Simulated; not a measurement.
Ti5Al2C3: several calculations on one system

**1. Relaxation**

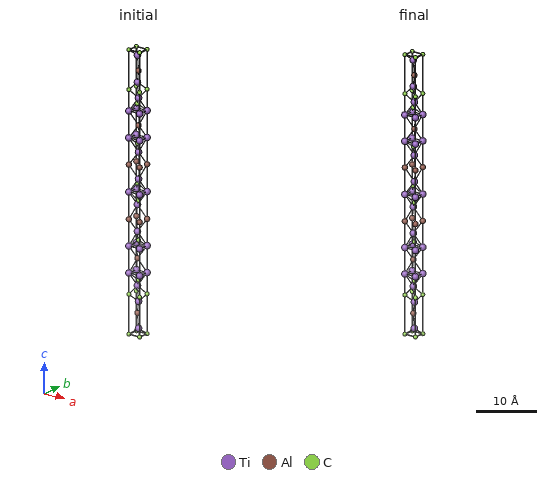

The structure of crystalline Ti5Al2C3 (set up in R-3m) before (left) and after (right) a relaxation, at one scale.

A ball-and-stick model of the conventional cell (3 times the calculation's cell), seen from a free direction. Lengths and directions refer to the drawn axes.

Case: relaxed functional: LDA.

Method: DFT LDA, scalar-relativistic, plane waves, PAW. Set-up: plane-wave cutoff 420 eV; k-point mesh 12 × 12 × 12; occupations gaussian; smearing width 0.1 eV; no spin polarisation; cell and atoms relaxed; force threshold 0.01 eV/Å; at most 60 steps.

### Describe what moved and what it gained.

The energy falls by 0.175 eV per cell of the calculation in 6 accepted moves (8 points after the start). Largest force component: 0.39 eV/Å at the start, 0.00016 eV/Å at the end. Pressure: −8.48 GPa at the start and 0.00 GPa at the end. At 2 points the geometry stayed and the basis and grid were re-selected for the new cell (energy shift of 6.0 meV per cell of the calculation at most each time). The largest moves relative to the cell, 0.013 Å, are those of Ti atoms. Largest moves by element: Ti 0.013 Å, C 0.004 Å. Al stays in place. Cell: a = b 3.073 → 3.023 Å (−1.6 %), c 48.619 → 47.776 Å (−1.7 %). Volume −4.9 %. Among the contacts that change: Al–Ti 2.915 → 2.856 Å, Al–Ti 2.896 → 2.843 Å, Ti–Ti 3.073 → 3.023 Å, Ti–Ti 2.892 → 2.851 Å. The space group stays R-3m (No. 166). The run took 12 min on 2 threads of Intel(R) Xeon(R) Processor @ 2.50GHz (Skylake/Cascade Lake), with other jobs on the host, peak memory 1.1 GiB.

**2. Relaxation**

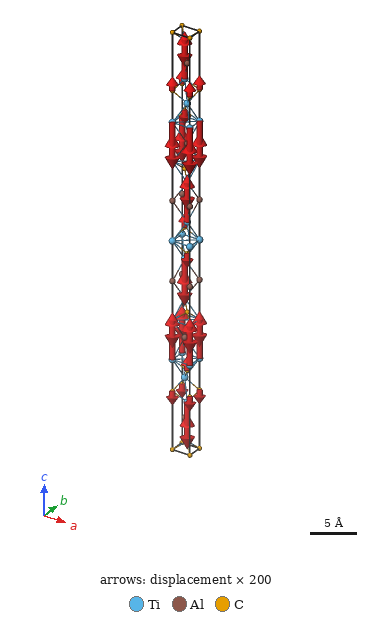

A relaxation of a crystal of Ti₅Al₂C₃ (set up in R-3m). The starting structure is drawn; red arrows show the displacements, 200 times their true length.

The picture is a ball-and-stick view of the conventional cell (3 times the calculation's cell), seen slightly off an axis. Lengths and directions refer to the drawn axes.

Case: relaxed at 12 GPa.

Method: DFT r2SCAN, scalar-relativistic, plane waves, PAW.

The input:
```yaml
crystal:
  lattice:
    - [1.498583509, 0.8652075923, 15.7963414326]
    - [-1.498583509, 0.8652075923, 15.7963414326]
    - [0.0, -1.7304151847, 15.7963414326]
  atoms:
    - { symbol: Ti, position: [0.5, 0.5, 0.5] }
    - { symbol: Ti, position: [0.784154279, 0.784154279, 0.784154279] }
    - { symbol: Ti, position: [0.6904698952, 0.6904698952, 0.6904698952] }
    - { symbol: Ti, position: [0.3095301048, 0.3095301048, 0.3095301048] }
    - { symbol: Ti, position: [0.215845721, 0.215845721, 0.215845721] }
    - { symbol: Al, position: [0.5961910205, 0.5961910205, 0.5961910205] }
    - { symbol: Al, position: [0.4038089795, 0.4038089795, 0.4038089795] }
    - { symbol: C, position: [0.8601160465, 0.8601160465, 0.8601160465] }
    - { symbol: C, position: [0.1398839535, 0.1398839535, 0.1398839535] }
    - { symbol: C, position: [0.0, 0.0, 0.0] }
basis:
  ecutwfc: 500
kpoints:
  mp_grid: { grid: [12, 12, 12] }
hamiltonian:
  xc: r2scan
scf:
  occupations: { method: gaussian, width: 0.1 }
output:
  forces: true
  stress: true
  eigenvalues: true
  write_density: true
  write_potential: true
  elf: true
  volumetric_format: npy
relax:
  adjacent_minimum: "off"
  f_tol: 0.008
  max_steps: 50
  cell: { stress_tol: 0.08, p_target: 12.0 }
```

Run as
```bash
dft run input.yaml --threads 2 --pin off --max-ram 5120MiB --backend cpu --events-out ev --progress --plain --runs-dir out
```

### Atoms of which element are displaced furthest, and by how much?

Titanium: up to 0.027 Å, against 0.008 Å for carbon.

### Describe the change and its energy.

The largest moves relative to the cell, 0.027 Å, are those of Ti2 and Ti5. Ti2 goes along −c. Largest moves by element: Ti 0.027 Å, C 0.008 Å, Al 0.004 Å. Cell: a = b 2.997 → 3.001 Å (+0.1 %), c 47.389 → 47.339 Å (−0.1 %). Volume +0.1 %. Some distances before and after: Ti3–Ti4 2.843 → 2.868 Å, Ti1–Ti2 2.903 → 2.924 Å, Ti2–Al7 2.821 → 2.802 Å, Ti3–Al7 2.808 → 2.792 Å. The space group stays R-3m (No. 166). Over 4 accepted moves (5 points after the start) the energy falls by 31.9 meV per cell of the calculation. With the target pressure of 12 GPa, the enthalpy E + pV changes by −19.2 meV per cell of the calculation. The largest force component goes from 0.46 to 0.0016 eV/Å. The pressure goes from 13.44 to 12.00 GPa. The SCF was repeated once at an unchanged geometry on a basis and grid sized afresh for the cell, which shifted the energy by 0.1 meV per cell of the calculation at most.

**3. Series**

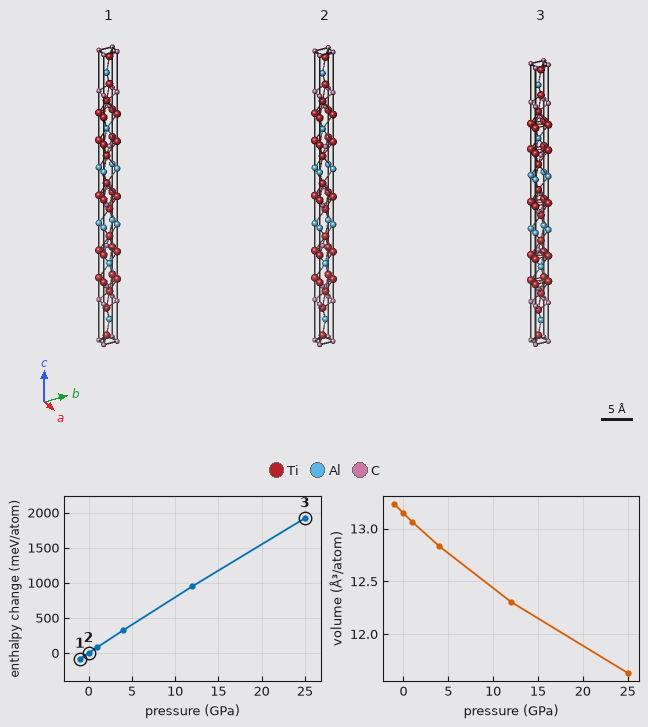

Members of a series of calculations on solid Ti5Al2C3 (set up in R-3m), marked on the first curve. A ball-and-stick model of the conventional cell (3 times the calculation's cell), seen slightly off an axis. Lengths and directions refer to the drawn axes.

Level of theory: DFT r2SCAN, scalar-relativistic, plane waves, PAW. (plane-wave cutoff 500 eV; k-point mesh 12 × 12 × 12; occupations gaussian; smearing width 0.1 eV; no spin polarisation)

Question: Describe the series.

Answer: The structure is relaxed at several pressures. 1 (pressure −1.0 GPa): enthalpy change −82.3 meV/atom, volume 13.23 Å³ per atom. 2 (pressure 0.0 GPa): enthalpy change 0.0 meV/atom, volume 13.15 Å³ per atom. 3 (pressure 25.0 GPa): enthalpy change 1921 meV/atom, volume 11.63 Å³ per atom. The rest compares 1 with 3. Cell: a = b 3.070 → 2.947 Å (−4.0 %), c 48.642 → 46.394 Å (−4.6 %). Volume −12.1 %. Among the bonded contacts that change: Al–Ti 2.908 → 2.727 Å, Al–Ti 2.893 → 2.719 Å, Ti–Ti 3.070 → 2.947 Å.
